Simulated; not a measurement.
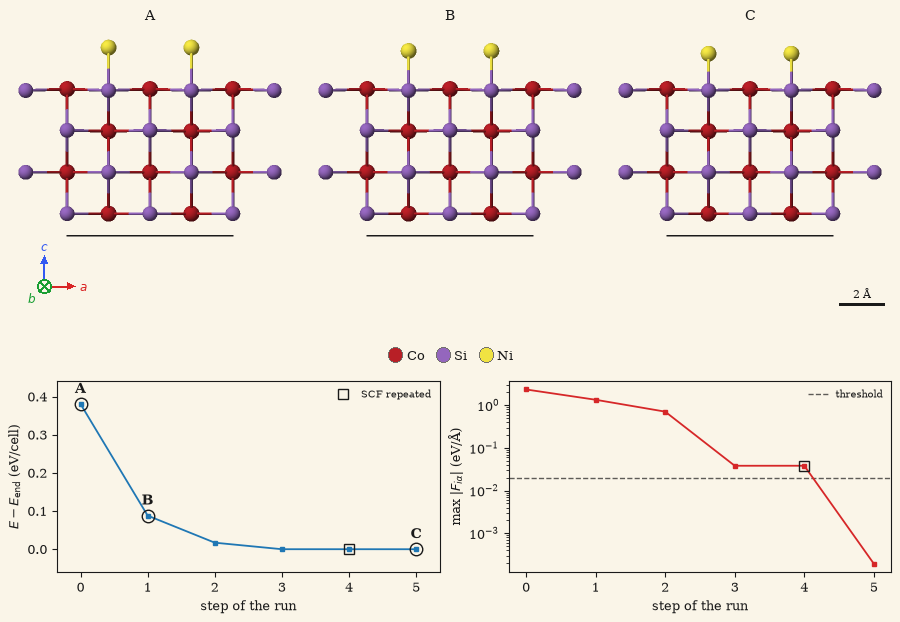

Frames of a constrained relaxation of a slab of composition Co$_{4}$Si$_{8}$Ni (cut from the Fm-3m phase), marked on the history of the run. Style: ball-and-stick. Shown: the 2 × 1 repeat of the cell, outlined in the plane, without the vacuum, along the b axis.

Case: Ni over the place (2/4, 2/4) of the surface cell, its height relaxed. The slab is the (1 1 0) face of CoSi2 with Ni on it. 12 atoms are held fixed.

These are results of DFT PBEsol, scalar-relativistic, plane waves, PAW, not measurements.

Input
```yaml
crystal:
  lattice:
    - [3.7565103964, 0.0, 0.0]
    - [0.0, 5.3125079497, 0.0]
    - [0.0, 0.0, 24.6347655945]
  atoms:
    - { symbol: Co, position: [0.5, 0.5, 0.3450408313] }
    - { symbol: Si, position: [0.0, 0.75, 0.3450408313] }
    - { symbol: Si, position: [0.0, 0.25, 0.3450408313] }
    - { symbol: Co, position: [0.0, 0.0, 0.4212849178] }
    - { symbol: Si, position: [0.5, 0.25, 0.4212849178] }
    - { symbol: Si, position: [0.5, 0.75, 0.4212849178] }
    - { symbol: Co, position: [0.5, 0.5, 0.4968790201] }
    - { symbol: Si, position: [0.0, 0.7520075772, 0.4984957587] }
    - { symbol: Si, position: [0.0, 0.2479924228, 0.4984957587] }
    - { symbol: Co, position: [0.0, 0.0, 0.5745077798] }
    - { symbol: Si, position: [0.5, 0.2493189577, 0.5717684648] }
    - { symbol: Si, position: [0.5, 0.7506810423, 0.5717684648] }
    - { symbol: Ni, position: [0.5, 0.5, 0.650822693], spin: 2.0 }
basis:
  ecutwfc: 420
kpoints:
  mp_grid: { grid: [8, 6, 1] }
hamiltonian:
  xc: pbesol
scf:
  occupations: { method: gaussian, width: 0.1 }
output:
  forces: true
  eigenvalues: true
  populations: true
  write_density: true
  write_potential: true
  elf: true
  volumetric_format: npy
magnetization:
  spin_polarized: true
relax:
  adjacent_minimum: "off"
  f_tol: 0.02
  max_steps: 25
  constraints:
    - { sites: [0, 1, 2, 3, 4, 5, 6, 7, 8, 9, 10, 11] }
    - { site: 12, fix: xy }
efield:
  axis: 3
  dipole_correction: true
  ramp_width: 0.04
```

Run as
```bash
dft run input.yaml --threads 4 --pin off --max-ram 10240MiB --backend cpu --events-out ev --progress --plain --runs-dir out
```

What happens along the run?

Over 4 accepted moves (5 points after the start) the energy falls by 0.381 eV per cell of the calculation. Largest force component left free by the constraints: 2.3 eV/Å at the start, 0.00019 eV/Å at the end. 1 step only repeated the SCF at the same geometry. The largest move is that of Ni13, 0.28 Å along the normal (−c). Si and Co stay in place. The cell doesn't change. Among the contacts that change: Si11–Ni13 2.359 → 2.137 Å. Bond angles that change, for instance: Si11–Ni13–Si12 68.7° → 77.1°, Co7–Si12–Ni13 109.8° → 105.6°, Co10–Si12–Ni13 107.5° → 109.6°. The program noted that the starting moments weren't kept. From step 0 to 1: Ni13 moves most (0.15 Å), energy −0.293 eV per cell of the calculation. From step 1 to 5: Ni13 moves most (0.12 Å), energy −88.2 meV per cell of the calculation.

Limits of the set-up: the periodic images lie only 3.8 Å apart, so the values are limited by the cell's size.

The PBEsol relaxation behind this (13 atoms in its input) took 7.1 min (wall time) on 4 threads of Arm Neoverse V2, with a peak memory of 1.8 GiB. The host was shared with other jobs. The program was a development build.
